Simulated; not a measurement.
System ZrO₂ (space group Fm-3m, No. 225); source of the atomic positions: the input geometry of an electronic-structure calculation (not necessarily at equilibrium).

```xyz
12
Lattice="5.0894 0.0000 0.0000 0.0000 5.0894 0.0000 0.0000 0.0000 5.0894" Properties=species:S:1:pos:R:3 pbc="T T T"
Zr    0.0000    0.0000    0.0000
O     1.2724    3.8171    3.8171
O     1.2724    1.2724    3.8171
Zr    0.0000    2.5447    2.5447
O     1.2724    1.2724    1.2724
O     1.2724    3.8171    1.2724
Zr    2.5447    0.0000    2.5447
O     3.8171    3.8171    1.2724
O     3.8171    1.2724    1.2724
Zr    2.5447    2.5447    0.0000
O     3.8171    1.2724    3.8171
O     3.8171    3.8171    3.8171
```

Bonds are taken as O–Zr below 2.5 Å. Atoms with one bond or none are removed and atoms with two bonds are replaced by edges, until no such atom is left.

What net does this leave?

The result is a binodal (4,8)-connected, three-periodic net: O is a 4-connected node; Zr is an 8-connected node, in the ratio 2:1. It is the flu net, known from fluorite. It is a single net, without interpenetration.

```json
{"node": "O", "links": "4", "point symbol": "4⁶", "coordination sequence": "4 22 24 82 64 182"}
{"node": "Zr", "links": "8", "point symbol": "4¹²·6¹²·8⁴", "coordination sequence": "8 12 48 42 128 92"}
```

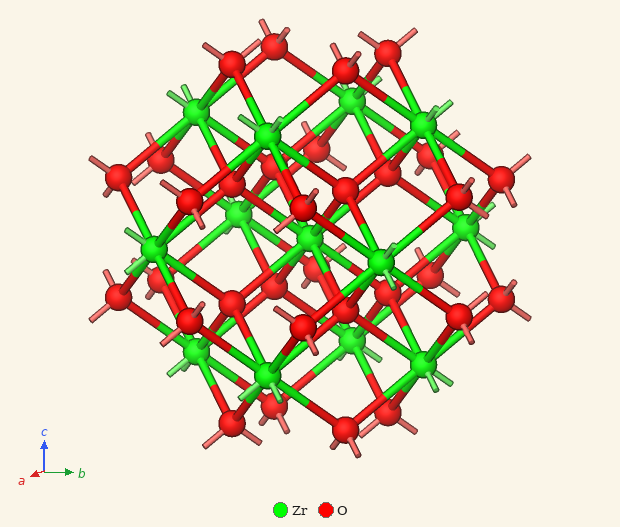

Nodes are coloured by element. Edges to nodes outside the piece are drawn as stubs.

Run time: the run behind this (3 atoms in its input) took 61 s (wall time) on one NVIDIA H100 GPU, with 2 threads of AMD EPYC 7R13 (Zen 3). The host was shared, so the time is rough. The program was a development build.
